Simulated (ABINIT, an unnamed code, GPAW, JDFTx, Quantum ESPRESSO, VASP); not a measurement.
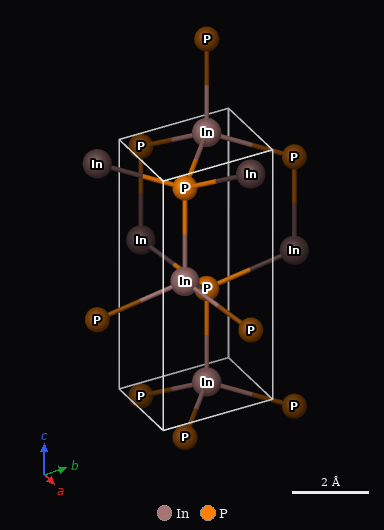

InP, wurtzite, space group P6₃mc (No. 186), a = 4.168 Å, b = 4.168 Å, c = 6.840 Å, α = 90.00°, β = 90.00°, γ = 120.00° (25.73 Å³/atom). A ball-and-stick picture of a crystal structure, seen slightly off an axis. Thin lines show the conventional unit cell, with boundary atoms drawn in all their periodic places. Neighbours across the faces are drawn wherever a bond reaches them, in fainter colours. The cell is a structure listed in the Materials Project. Other forms of this composition are known.

The cell was scaled uniformly, at fixed shape and fractional positions, in six programs or potential sets. Alike in all runs: functional PBE; k mesh 7 × 7 × 4 on the run's cell of 4 atoms; occupations fermi-dirac, width 0.05 eV; no spin polarisation; no spin-orbit coupling.

Energies from Quantum ESPRESSO (SSSP 1.3 efficiency):

```tsv
volume (Å³/atom)	E − E(lowest point) (meV/atom)
24.184	43.37
24.699	24.93
25.213	11.92
25.728	3.78
26.242	0.00
26.757	0.13
27.272	3.74
```

**What equilibrium volume and bulk modulus do these points give?**

V0 = 26.48 Å³/atom, B0 = 59.4 GPa and B0′ = 4.6. V0 lies 2.9 % above the volume of the cell as given.

The same fit in all programs:

```tsv
program	V0 (Å³/atom)	B0 (GPa)	B0′
Quantum ESPRESSO (SSSP 1.3 efficiency)	26.48	59.4	4.6
VASP (PBE potentials, release 64 In_d, P)	26.44	59.2	4.6
ABINIT (JTH PAW PBE v2.0)	26.45	58.9	4.8
GPAW (PAW data 1.2.1)	26.34	60.1	4.7
unnamed code (unnamed-code PAW soft_1)	26.45	59.4	4.7
JDFTx (PseudoDojo 0.5 standard)	?	?	?
```

**Estimate the row of JDFTx (PseudoDojo 0.5 standard).**

V0 = 26.47 Å³/atom, B0 = 59.3 GPa and B0′ = 4.7. The other rows span 26.34 to 26.48 Å³/atom and 58.9 to 60.1 GPa.

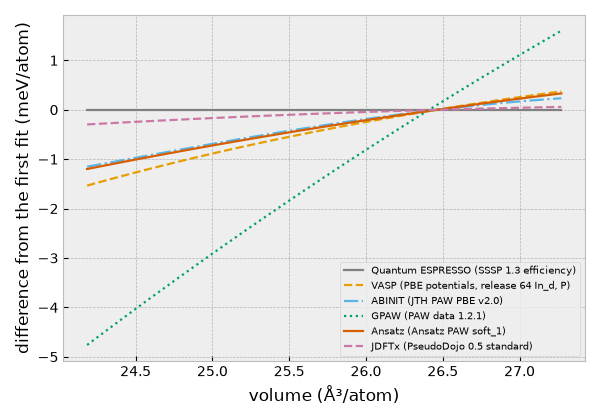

Each fitted curve, counted from its own minimum, less that of Quantum ESPRESSO (SSSP 1.3 efficiency). With one functional throughout, the spread comes from potentials, basis sets and numerical settings; B0′ is uncertain by a few tenths over so narrow a range.

Caveat: the cell was scaled at fixed shape and fractional positions, which overstates the stiffness of a crystal with free parameters, most of all of layers and chains.

Wall-clock times with 4 atoms in the input, where recorded: PBE equation of state in the unnamed code, 26 s on one thread. Each time covers all that its run computed. The hosts were shared, so the times are rough. The unnamed code was a development build. The version of Quantum ESPRESSO was 7.5.
